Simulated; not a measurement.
SiC: geometry relaxation (part 1 of 3)

System: SiC (slab, 54 atoms in the cell).
Method: DFT PBE+D3(BJ), scalar-relativistic, plane waves, PAW, no spin polarisation.

The structure derives from an entry of the Crystallography Open Database. The input holds or restrains some coordinates. Forces given for the steps count only the free coordinates. It belongs to a series of runs on one base structure; here: clean slab, lower planes held.

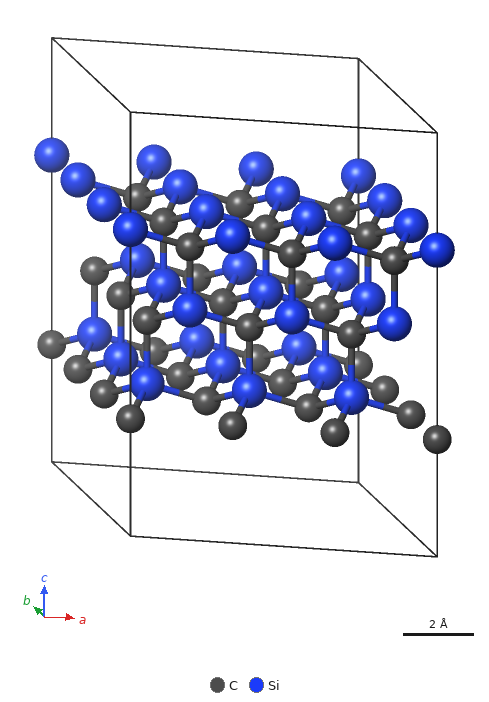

Fig. 1: The structure as given in the input (ball-and-stick view of the cell of the calculation, with the vacuum cut short, seen slightly off an axis). An atom can appear more than once, as a periodic image. Near neighbours in the periodic cell (some may lie outside the picture): C has 3 Si at 1.88 Å; Si has 4 C at 1.88 Å; C has 4 Si at 1.88 Å; Si has 3 C at 1.88 Å.

## Input
```yaml
crystal:
  lattice:
    - [9.2249990093, 0.0, 0.0]
    - [-4.6124995047, 7.9890834919, 0.0]
    - [0.0, 0.0, 21.6491351126]
  atoms:
    - { symbol: C, position: [0.3333333333, 0.0, 0.3695297737] }
    - { symbol: C, position: [0.3333333333, 0.3333333333, 0.3695297737] }
    - { symbol: C, position: [0.3333333333, 0.6666666667, 0.3695297737] }
    - { symbol: C, position: [0.6666666667, 0.0, 0.3695297737] }
    - { symbol: C, position: [0.6666666667, 0.3333333333, 0.3695297737] }
    - { symbol: C, position: [0.6666666667, 0.6666666667, 0.3695297737] }
    - { symbol: C, position: [0.0, 0.0, 0.3695297737] }
    - { symbol: C, position: [0.0, 0.3333333333, 0.3695297737] }
    - { symbol: C, position: [0.0, 0.6666666667, 0.3695297737] }
    - { symbol: Si, position: [0.1111111111, 0.8888888889, 0.3985231574] }
    - { symbol: Si, position: [0.1111111111, 0.2222222222, 0.3985231574] }
    - { symbol: Si, position: [0.1111111111, 0.5555555556, 0.3985231574] }
    - { symbol: Si, position: [0.4444444444, 0.8888888889, 0.3985231574] }
    - { symbol: Si, position: [0.4444444444, 0.2222222222, 0.3985231574] }
    - { symbol: Si, position: [0.4444444444, 0.5555555556, 0.3985231574] }
    - { symbol: Si, position: [0.7777777778, 0.8888888889, 0.3985231574] }
    - { symbol: Si, position: [0.7777777778, 0.2222222222, 0.3985231574] }
    - { symbol: Si, position: [0.7777777778, 0.5555555556, 0.3985231574] }
    - { symbol: C, position: [0.4444444444, 0.8888888889, 0.4855033082] }
    - { symbol: C, position: [0.4444444444, 0.2222222222, 0.4855033082] }
    - { symbol: C, position: [0.4444444444, 0.5555555556, 0.4855033082] }
    - { symbol: C, position: [0.7777777778, 0.8888888889, 0.4855033082] }
    - { symbol: C, position: [0.7777777778, 0.2222222222, 0.4855033082] }
    - { symbol: C, position: [0.7777777778, 0.5555555556, 0.4855033082] }
    - { symbol: C, position: [0.1111111111, 0.8888888889, 0.4855033082] }
    - { symbol: C, position: [0.1111111111, 0.2222222222, 0.4855033082] }
    - { symbol: C, position: [0.1111111111, 0.5555555556, 0.4855033082] }
    - { symbol: Si, position: [0.2222222222, 0.7777777778, 0.5144966918] }
    - { symbol: Si, position: [0.2222222222, 0.1111111111, 0.5144966918] }
    - { symbol: Si, position: [0.2222222222, 0.4444444444, 0.5144966918] }
    - { symbol: Si, position: [0.5555555556, 0.7777777778, 0.5144966918] }
    - { symbol: Si, position: [0.5555555556, 0.1111111111, 0.5144966918] }
    - { symbol: Si, position: [0.5555555556, 0.4444444444, 0.5144966918] }
    - { symbol: Si, position: [0.8888888889, 0.7777777778, 0.5144966918] }
    - { symbol: Si, position: [0.8888888889, 0.1111111111, 0.5144966918] }
    - { symbol: Si, position: [0.8888888889, 0.4444444444, 0.5144966918] }
    - { symbol: C, position: [0.5555555556, 0.7777777778, 0.6014768426] }
    - { symbol: C, position: [0.5555555556, 0.1111111111, 0.6014768426] }
    - { symbol: C, position: [0.5555555556, 0.4444444444, 0.6014768426] }
    - { symbol: C, position: [0.8888888889, 0.7777777778, 0.6014768426] }
    - { symbol: C, position: [0.8888888889, 0.1111111111, 0.6014768426] }
    - { symbol: C, position: [0.8888888889, 0.4444444444, 0.6014768426] }
    - { symbol: C, position: [0.2222222222, 0.7777777778, 0.6014768426] }
    - { symbol: C, position: [0.2222222222, 0.1111111111, 0.6014768426] }
    - { symbol: C, position: [0.2222222222, 0.4444444444, 0.6014768426] }
    - { symbol: Si, position: [0.3333333333, 0.6666666667, 0.6304702263] }
    - { symbol: Si, position: [0.3333333333, 0.0, 0.6304702263] }
    - { symbol: Si, position: [0.3333333333, 0.3333333333, 0.6304702263] }
    - { symbol: Si, position: [0.6666666667, 0.6666666667, 0.6304702263] }
    - { symbol: Si, position: [0.6666666667, 0.0, 0.6304702263] }
    - { symbol: Si, position: [0.6666666667, 0.3333333333, 0.6304702263] }
    - { symbol: Si, position: [0.0, 0.6666666667, 0.6304702263] }
    - { symbol: Si, position: [0.0, 0.0, 0.6304702263] }
    - { symbol: Si, position: [0.0, 0.3333333333, 0.6304702263] }
basis:
  ecutwfc: 420
kpoints:
  mp_grid: { grid: [2, 2, 1] }
hamiltonian:
  xc: pbe
  dispersion: d3bj
scf:
  occupations: { method: gaussian, width: 0.05 }
output:
  forces: true
  eigenvalues: true
relax:
  adjacent_minimum: "off"
  f_tol: 0.03
  max_steps: 70
  constraints:
    - { sites: [0, 1, 2, 3, 4, 5, 6, 7, 8, 9, 10, 11, 12, 13, 14, 15, 16, 17, 18, 19, 20, 21, 22, 23, 24, 25, 26] }
efield:
  axis: 3
  dipole_correction: true
  ramp_width: 0.04
```

Machine: 4 threads of Intel Xeon (Granite Rapids), 32 GiB of memory available, shared host.

Launch command:
```bash
dft run input.yaml --threads 4 --pin off --max-ram 10240MiB --backend cpu --events-out ev --progress --plain --runs-dir out
```

## Output
```
Engine: dft, x86_64-unknown-linux-gnu
Pseudopotentials: kind: paw
Pseudopotential: C, paw, valence charge 4, recommended cutoff 420 eV (normal), C.paw
Pseudopotential: Si, paw, valence charge 4, recommended cutoff 420 eV (normal), Si.paw
Functional definition: PBE
  parameter kappa = 0.804
  parameter beta = 0.06672455060314922
  exchange = pbe_x(kappa = kappa, mu = beta*pi^2/3)
  correlation = pbe_c(beta = beta)
Crystal: 54 atoms, lattice volume = 1595.526 Å³
Basis set: ecut = 420 eV, 31237 PW (Γ), exchange–correlation on 128×128×300 points (8 copies of the dense FFT grid, shifted against one another)
Bands: 162, of which v1, the nominal top of the filled ones, is band 108 counted from 1 (107 counted from 0)
Symmetry: 54 space group operations
Space group: P3m1 (ITA 156), of the structure as read, at distance tolerance 1.2e-4 Å
k-points: 2 of 4
Non-local potential: C, projectors of the file, l = 0: 2, l = 1: 2, l = 2: 1
Non-local potential: Si, projectors of the file, l = 0: 2, l = 1: 2, l = 2: 2
PAW form: soft (Blöchl's): semilocal exchange-correlation on the pseudo side does not see the compensation charge
PAW one-centre angular grid: C, 110 points (default); XC on 64 Gauss nodes
PAW one-centre angular grid: Si, 110 points (default); XC on 64 Gauss nodes
Initial density: superposition of atomic densities (neutral atoms: chi_scale 0, normalization atom), corrected by the library's trained network
Initial wavefunctions: pseudopotential atomic-orbital guess
Functional: x = pbe(κ = 0.804, μ = 0.2195149727645171), c = pbe(β = 0.06672455060314922)
SCF iter   1: F=—  HF=-23930.158639 eV  |F-HF|=—  |Δ(HF+E_count)|=         —  Δρ=1.75e-2  dr2=8.25e1  ethr=1.77e-3  p=1.278 e·Å  D=1.45e-1 V/Å  ΔV_dip=-3.14 eV  dr2_dipole=4.27e1  V_vac-E_F(+/−)=4.23/7.36 eV  ⟨swp⟩=8.0  Hψ=1886  notcnv=0  defer=68
efield: sawtooth ramp at fractional position 0.9800 (placed from the atoms, in the widest stretch of the axis that holds none; the zero of the levels goes with the place), width 0.0400; the density the first Hamiltonian is built on has a dipole p = 1.278 e·Å; the dipole correction subtracts the counter field D = 1.45e-1 V/Å, which shifts the + side's vacuum level by -3.14 eV against the − side's; the planar-averaged density in the ramp window peaks in size at 3.7e-5 e/Å³
preconditioner: auto → LDOS  [insulator: Δε(μ)=0.092 eV  Ē_g=10.578 eV  σ=0.050 eV  W_gap=0.63  n_scr=198 (ndim 8)  ℏωp=13.7 eV  f_vac=0.556  D(μ)=18.50/eV (n_scr^D=80)  ε∞_Penn≈2.7  β→1.0]
SCF iter   2: F=—  HF=-23937.000070 eV  |F-HF|=—  |Δ(HF+E_count)|=    6.84e0  Δρ=3.02e-2  dr2=2.44e2  ethr=1.77e-3  p=0.161 e·Å  D=1.82e-2 V/Å  ΔV_dip=-0.39 eV  dr2_dipole=1.19e2  V_vac-E_F(+/−)=5.74/6.14 eV  ⟨swp⟩=3.0  Hψ=485  notcnv=0  defer=78  recentre
preconditioner: auto → Resta (q_TF=auto, 1.955 Å⁻¹)  ε∞=2.6  [insulator: Δε(μ)=0.816 eV  Ē_g=10.955 eV  σ=0.050 eV  W_gap=1.00  n_scr=198 (ndim 8)  ℏωp=13.7 eV  f_vac=0.559  D(μ)=0.00/eV (n_scr^D=0)  ε∞_Penn≈2.6  vacuum switching on, ρ_ref=8.7e-3 e/Å³  β→0.5]
SCF iter   3: F=—  HF=-23929.672330 eV  |F-HF|=—  |Δ(HF+E_count)|=    7.33e0  Δρ=1.39e-2  dr2=4.70e1  ethr=1.77e-3  p=0.783 e·Å  D=8.88e-2 V/Å  ΔV_dip=-1.92 eV  dr2_dipole=2.28e1  V_vac-E_F(+/−)=4.87/6.80 eV  ⟨swp⟩=3.0  Hψ=403  notcnv=0  defer=78
SCF iter   4: F=—  HF=-23929.277335 eV  |F-HF|=—  |Δ(HF+E_count)|=   3.95e-1  Δρ=5.94e-3  dr2=6.84e0  ethr=1.77e-3  p=0.851 e·Å  D=9.65e-2 V/Å  ΔV_dip=-2.09 eV  dr2_dipole=3.31e0  V_vac-E_F(+/−)=4.73/6.82 eV  ⟨swp⟩=1.0  Hψ=374  notcnv=0  defer=73
SCF iter   5: F=—  HF=-23929.214667 eV  |F-HF|=—  |Δ(HF+E_count)|=   6.27e-2  Δρ=3.20e-3  dr2=1.92e0  ethr=1.77e-3  p=0.900 e·Å  D=1.02e-1 V/Å  ΔV_dip=-2.21 eV  dr2_dipole=8.82e-1  V_vac-E_F(+/−)=4.62/6.83 eV  ⟨swp⟩=1.0  Hψ=234  notcnv=0  defer=73
SCF iter   6: F=—  HF=-23929.197972 eV  |F-HF|=—  |Δ(HF+E_count)|=   1.67e-2  Δρ=9.82e-4  dr2=6.11e-2  ethr=8.87e-4  p=0.929 e·Å  D=1.05e-1 V/Å  ΔV_dip=-2.28 eV  dr2_dipole=2.99e-2  V_vac-E_F(+/−)=4.49/6.77 eV  ⟨swp⟩=1.0  Hψ=234  notcnv=0  defer=78
SCF iter   7: F=—  HF=-23929.199189 eV  |F-HF|=—  |Δ(HF+E_count)|=   1.22e-3  Δρ=1.37e-3  dr2=4.11e-1  ethr=2.83e-5  p=0.897 e·Å  D=1.02e-1 V/Å  ΔV_dip=-2.20 eV  dr2_dipole=2.13e-1  V_vac-E_F(+/−)=4.44/6.64 eV  ⟨swp⟩=2.0  Hψ=359  notcnv=0  defer=78
SCF iter   8: F=—  HF=-23929.195184 eV  |F-HF|=—  |Δ(HF+E_count)|=   4.00e-3  Δρ=1.81e-4  dr2=5.63e-3  ethr=2.83e-5  p=0.867 e·Å  D=9.84e-2 V/Å  ΔV_dip=-2.13 eV  dr2_dipole=2.74e-3  V_vac-E_F(+/−)=4.47/6.60 eV  ⟨swp⟩=1.0  Hψ=234  notcnv=0  defer=78
SCF iter   9: F=—  HF=-23929.196021 eV  |F-HF|=—  |Δ(HF+E_count)|=   8.37e-4  Δρ=1.23e-4  dr2=7.38e-4  ethr=2.61e-6  p=0.862 e·Å  D=9.77e-2 V/Å  ΔV_dip=-2.12 eV  dr2_dipole=2.59e-4  V_vac-E_F(+/−)=4.47/6.59 eV  ⟨swp⟩=2.5  Hψ=341  notcnv=0  defer=78
SCF iter  10: F=—  HF=-23929.195964 eV  |F-HF|=—  |Δ(HF+E_count)|=   5.72e-5  Δρ=3.30e-5  dr2=1.56e-4  ethr=3.42e-7  p=0.864 e·Å  D=9.80e-2 V/Å  ΔV_dip=-2.12 eV  dr2_dipole=6.55e-5  V_vac-E_F(+/−)=4.47/6.59 eV  ⟨swp⟩=3.0  Hψ=535  notcnv=0  defer=84
SCF iter  11: F=-23929.195937 eV  HF=-23929.195962 eV  |F-HF|=2.50e-5  |Δ(HF+E_count)|=   1.93e-6  Δρ=1.70e-5  dr2=2.13e-5  ethr=1.04e-8  p=0.864 e·Å  D=9.80e-2 V/Å  ΔV_dip=-2.12 eV  dr2_dipole=5.77e-6  V_vac-E_F(+/−)=4.47/6.59 eV  ⟨swp⟩=32.0  Hψ=2941  notcnv=0
SCF 1 converged in 11 iterations: F = -23929.195937 eV  dr2 = 2.13e-5
  greatest PAW one-centre occupation: 0.667 electrons in one spin orbital (limit 2), on the C atom at site 8 (counted from 0), in its partial waves of l = 0
relax step   1: F+E_penalty+E_count = -23929.19593688 eV  Δ(F+E_penalty+E_count) = +0.000e0 eV  max|allowed force component| = 1.242e0 eV/Å  Δτ_max = 0.0000 Å  (11 SCF iters, dr2 threshold 2.25e-5 eV, accepted)
Initial density: handed on by an earlier stage of this run
Initial wavefunctions: those handed on with the density
SCF iter   1: F=—  HF=-23929.565230 eV  |F-HF|=—  |Δ(HF+E_count)|=         —  Δρ=5.58e-3  dr2=7.48e0  ethr=3.10e-3  p=0.864 e·Å  D=9.80e-2 V/Å  ΔV_dip=-2.12 eV  dr2_dipole=3.67e0  V_vac-E_F(+/−)=4.46/6.58 eV  ⟨swp⟩=2.0  Hψ=413  notcnv=0  defer=84
efield: sawtooth ramp at fractional position 0.9800 (handed on by an earlier solve), width 0.0400; the density the first Hamiltonian is built on has a dipole p = 0.864 e·Å; the dipole correction subtracts the counter field D = 9.80e-2 V/Å, which shifts the + side's vacuum level by -2.12 eV against the − side's; the planar-averaged density in the ramp window peaks in size at 1.5e-7 e/Å³
preconditioner: auto → LDOS  [insulator: Δε(μ)=0.060 eV  Ē_g=10.585 eV  σ=0.050 eV  W_gap=0.57  n_scr=198 (ndim 8)  ℏωp=13.7 eV  f_vac=0.561  D(μ)=27.89/eV (n_scr^D=150)  ε∞_Penn≈2.7  β→1.0]
SCF iter   2: F=—  HF=-23930.181001 eV  |F-HF|=—  |Δ(HF+E_count)|=   6.16e-1  Δρ=1.58e-2  dr2=6.11e1  ethr=3.10e-3  p=1.115 e·Å  D=1.26e-1 V/Å  ΔV_dip=-2.74 eV  dr2_dipole=3.08e1  V_vac-E_F(+/−)=3.93/6.67 eV  ⟨swp⟩=1.0  Hψ=374  notcnv=0  defer=84  recentre
SCF iter   3: F=—  HF=-23929.508321 eV  |F-HF|=—  |Δ(HF+E_count)|=   6.73e-1  Δρ=2.06e-3  dr2=9.49e-1  ethr=3.10e-3  p=0.894 e·Å  D=1.01e-1 V/Å  ΔV_dip=-2.20 eV  dr2_dipole=4.80e-1  V_vac-E_F(+/−)=4.41/6.60 eV  ⟨swp⟩=1.5  Hψ=235  notcnv=0  defer=84
SCF iter   4: F=—  HF=-23929.497409 eV  |F-HF|=—  |Δ(HF+E_count)|=   1.09e-2  Δρ=3.20e-4  dr2=4.71e-3  ethr=4.39e-4  p=0.919 e·Å  D=1.04e-1 V/Å  ΔV_dip=-2.26 eV  dr2_dipole=1.05e-3  V_vac-E_F(+/−)=4.36/6.62 eV  ⟨swp⟩=1.5  Hψ=306  notcnv=0  defer=84
SCF iter   5: F=—  HF=-23929.496092 eV  |F-HF|=—  |Δ(HF+E_count)|=   1.32e-3  Δρ=1.50e-4  dr2=9.33e-4  ethr=2.18e-6  p=0.926 e·Å  D=1.05e-1 V/Å  ΔV_dip=-2.27 eV  dr2_dipole=3.64e-4  V_vac-E_F(+/−)=4.35/6.62 eV  ⟨swp⟩=3.0  Hψ=515  notcnv=0  defer=84
SCF iter   6: F=—  HF=-23929.496058 eV  |F-HF|=—  |Δ(HF+E_count)|=   3.42e-5  Δρ=8.73e-5  dr2=4.21e-4  ethr=4.32e-7  p=0.927 e·Å  D=1.05e-1 V/Å  ΔV_dip=-2.28 eV  dr2_dipole=1.72e-4  V_vac-E_F(+/−)=4.35/6.62 eV  ⟨swp⟩=1.0  Hψ=235  notcnv=0  defer=84
SCF iter   7: F=-23929.496024 eV  HF=-23929.496086 eV  |F-HF|=6.20e-5  |Δ(HF+E_count)|=   2.82e-5  Δρ=4.95e-5  dr2=7.59e-5  ethr=4.46e-8  p=0.929 e·Å  D=1.05e-1 V/Å  ΔV_dip=-2.28 eV  dr2_dipole=7.75e-6  V_vac-E_F(+/−)=4.35/6.63 eV  ⟨swp⟩=22.0  Hψ=2424  notcnv=0
SCF 2 converged in 7 iterations: F = -23929.496024 eV  dr2 = 7.59e-5
relax step   2: F+E_penalty+E_count = -23929.49602371 eV  Δ(F+E_penalty+E_count) = -3.001e-1 eV  max|allowed force component| = 8.940e-1 eV/Å  Δτ_max = 0.0326 Å  (7 SCF iters, dr2 threshold 9.64e-5 eV, accepted)
```

The PBE+D3(BJ) relaxation behind this (54 atoms in its input) took 29 s of wall time on 4 threads of Intel Xeon 6975P-C (Granite Rapids). The machine was shared, so the time is rough. The program was a development build.
